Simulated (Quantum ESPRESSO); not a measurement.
# A series of single points on AlGaN2

System: AlGaN2 (P3m1, 4 atoms in the cell).
Method: Kohn-Sham DFT of a periodic cell, LDA, GBRV 1.5 LDA, no spin polarisation (Quantum ESPRESSO 7.5).

The 7 runs differ only in the geometry, by an even scaling of the cell at fixed fractional positions. The structure derives from a Materials Project entry.

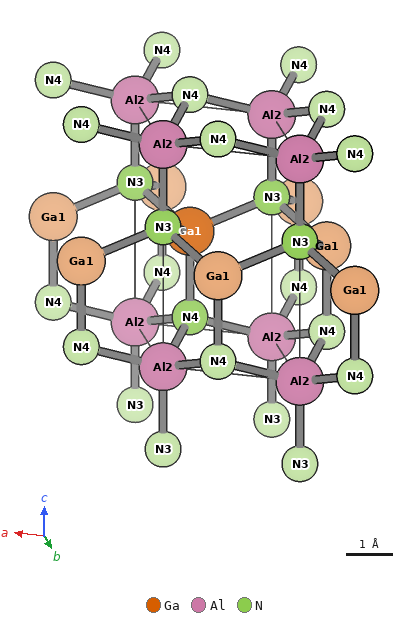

Figure 1. The structure of run 4 (ball-and-stick view of the cell of the calculation, seen at an oblique angle; neighbours outside the cell are drawn fainter; atoms are numbered from 1 in the order of the input). An atom can appear more than once, as a periodic image.

## Input of run 4
```
&CONTROL
  calculation = 'scf'
  prefix = 'pwscf'
  outdir = './tmp'
  pseudo_dir = './pseudo'
  tstress = .true.
  disk_io = 'nowf'
/
&SYSTEM
  ibrav = 0
  nat = 4
  ntyp = 3
  ecutwfc = 56
  ecutrho = 448
  nbnd = 24
  occupations = 'smearing'
  smearing = 'fd'
  degauss = 0.00367493
/
&ELECTRONS
  conv_thr = 8d-10
  electron_maxstep = 120
  mixing_beta = 0.5
/
ATOMIC_SPECIES
Ga    69.7230 ga_lda_v1.4.uspp.F.UPF
Al    26.9815 al_lda_v1.uspp.F.UPF
N     14.0070 n_lda_v1.2.uspp.F.UPF
CELL_PARAMETERS angstrom
   3.1452826441    0.0000000000    0.0000000000
  -1.5726413220    2.7238946718    0.0000000000
   0.0000000000    0.0000000000    5.0968937300
ATOMIC_POSITIONS crystal
Ga     0.6666666667    0.3333333333    0.4971742100
Al     0.0000000000    0.0000000000    0.9992637700
N      0.0000000000    0.0000000000    0.6281583900
N      0.6666666667    0.3333333333    0.1118036400
K_POINTS automatic
10 10 5 0 0 0
```

Command:
```bash
OMP_NUM_THREADS=1 mpirun -n 2 pw.x -nk 2 -in pw.in > pw.out
```

Lattice vectors (Å) and fractional positions of run 4:
```
   3.145283    0.000000    0.000000
  -1.572641    2.723895    0.000000
   0.000000    0.000000    5.096894
Ga  0.666667  0.333333  0.497174
Al  0.000000  0.000000  0.999264
N   0.000000  0.000000  0.628158
N   0.666667  0.333333  0.111804
```

Run 2 differs from it as follows:
```diff
-   3.1452826441    0.0000000000    0.0000000000
-  -1.5726413220    2.7238946718    0.0000000000
-   0.0000000000    0.0000000000    5.0968937300
+   3.1027736136    0.0000000000    0.0000000000
+  -1.5513868068    2.6870807715    0.0000000000
+   0.0000000000    0.0000000000    5.0280083434
```

## Results, with one run withheld

```csv
run,volume per atom (Å³),"free energy per atom, from the lowest run given (meV)",pressure (GPa),gap on the mesh (eV)
1,10.262,12.18,9.16,3.34
2,10.480,?,?,?
3,10.698,0.00,−0.22,3.04
4,10.917,2.85,−4.24,2.89
5,11.135,10.88,−7.84,2.74
6,11.353,23.58,−11.06,2.60
7,11.572,40.46,−13.98,2.47
```

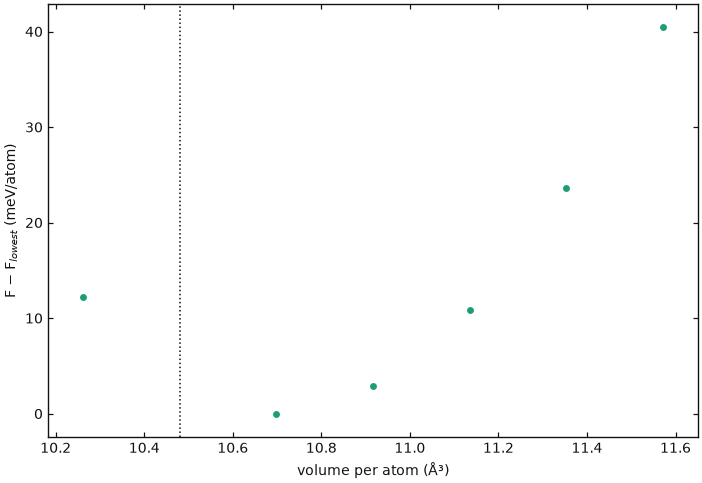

Figure 2. Free energy per atom of the runs given; the dotted line marks run 2.

What should run 2 give?

A cubic polynomial in V^(−2/3) (the Birch–Murnaghan form), fitted to the 6 runs given, misses them by at most 0.02 meV per atom. With x = V^(−2/3) − 0.20248 Å⁻², it reads F = 4.5358 − 2577 x + 3.6407e+05 x² + 2.5615e+05 x³ (meV per atom). At run 2 it gives 2.88 meV per atom, and the run itself gives 2.89. The slope of the fit gives a pressure −dF/dV of 4.40 GPa there, and the run prints 4.22 GPa. The two needn't agree exactly: the fit is approximate, and the printed stress is taken on a finite basis. The fit has its minimum at 10.695 Å³ per atom, where V d²F/dV² gives 207 GPa. Cell shape and fractional positions are held, so this is the stiffness under even scaling; the relaxed bulk modulus wasn't computed. The gap on the mesh goes, without turning, from 3.34 eV in run 1 to 2.47 eV in run 7; run 2 has 3.19 eV. These are gaps of this functional on this mesh, which can miss the band edges; they aren't the measured gap.

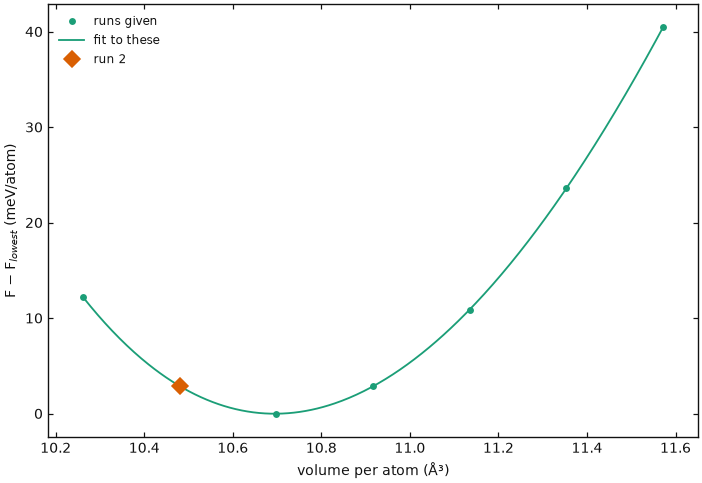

Figure 3. The fit and the withheld run.

## Some lines of the output (run 2)
```
[...]
     total energy              =    -460.74822557 Ry
     total energy              =    -462.08981483 Ry
     total energy              =    -462.23487572 Ry
     total energy              =    -462.23659537 Ry
     total energy              =    -462.23784685 Ry
     total energy              =    -462.23773570 Ry
     total energy              =    -462.23785449 Ry
     total energy              =    -462.23786116 Ry
     total energy              =    -462.23786132 Ry
     the Fermi energy is    11.0644 ev
!    total energy              =    -462.23786132 Ry
     The total energy is F=E-TS. E is the sum of the following terms:
     Computing stress (Cartesian axis) and pressure
          total   stress  (Ry/bohr**3)                   (kbar)     P=       42.24
```

Cost: 7 timed runs behind this (LDA single point; inputs of 4 atoms) took 15 to 16 s of wall time each (median 16 s), on 2 MPI ranks of Intel Xeon 6975P-C (Granite Rapids). The hosts were shared with other jobs, which can slow a run.
